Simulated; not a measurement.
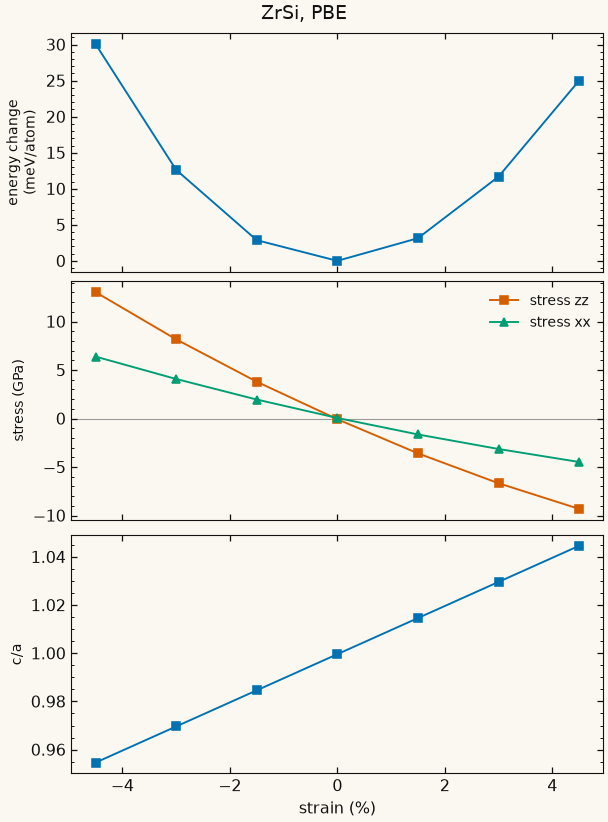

The figure shows the energy change, stress zz, c/a and stress xx against strain for ZrSi, space group Cmcm (No. 63).

Structure:
```
CELL_PARAMETERS angstrom
3.77154 0.00000 0.00000
0.00000 9.96147 0.00000
0.00000 0.00000 3.77009
ATOMIC_POSITIONS crystal
Zr 0.50000 0.14513 0.25000
Zr 0.00000 0.35487 0.75000
Zr 0.00000 0.64513 0.25000
Zr 0.50000 0.85487 0.75000
Si 0.50000 0.42141 0.25000
Si 0.00000 0.07859 0.75000
Si 0.00000 0.92141 0.25000
Si 0.50000 0.57859 0.75000
```

Calculation: energy, stress and cell of a relaxed crystal along a series of strains, atoms and what the cell freedom names relaxed within the symmetry; stress is positive in compression; plane waves with PAW datasets, Γ-centred k mesh; energies extrapolated to zero smearing. Level: PBE, no spin polarisation.

```csv
setting,value
wave cutoff,420 eV
k mesh,10×4×10
occupations,Gaussian
smearing width,0.1 eV
strain kind,stretch along c with a and b held
cell freedom,"cell held, only c stretched"
```

Is the given structure stable along this path?

Answer. Yes: the energy rises on both sides of the starting structure, which is therefore a minimum along this path.

Read off the course of the stress zz.

Answer. It falls from 13.04 GPa at strain −4.5 % to −9.32 GPa at 4.5 %, and changes sign near 0.0 %.

The computed values:

```tsv
strain (%)	energy change (meV/atom)	stress zz (GPa)	c/a	stress xx (GPa)
-4.5	30.08	13.04	0.9546	6.39
-3.0	12.63	8.17	0.9696	4.08
-1.5	2.87	3.80	0.9846	1.96
0.0	0.00	-0.07	0.9996	0.06
1.5	3.14	-3.59	1.0146	-1.64
3.0	11.68	-6.67	1.0296	-3.14
4.5	25.01	-9.32	1.0446	-4.48
```

Wall times with 8 atoms in the input: PBE single point, 28 s; PBE relaxation (6 runs), 91 to 96 s each. They ran on one thread of Arm Neoverse V2. Launch command: `dft run input.yaml --threads 1 --pin off --max-ram 2560MiB --backend cpu --events-out ev --progress --plain --runs-dir out`. The times give a sense of scale, and aren't a controlled comparison. The hosts were shared, so the times are rough. The program was a development build.
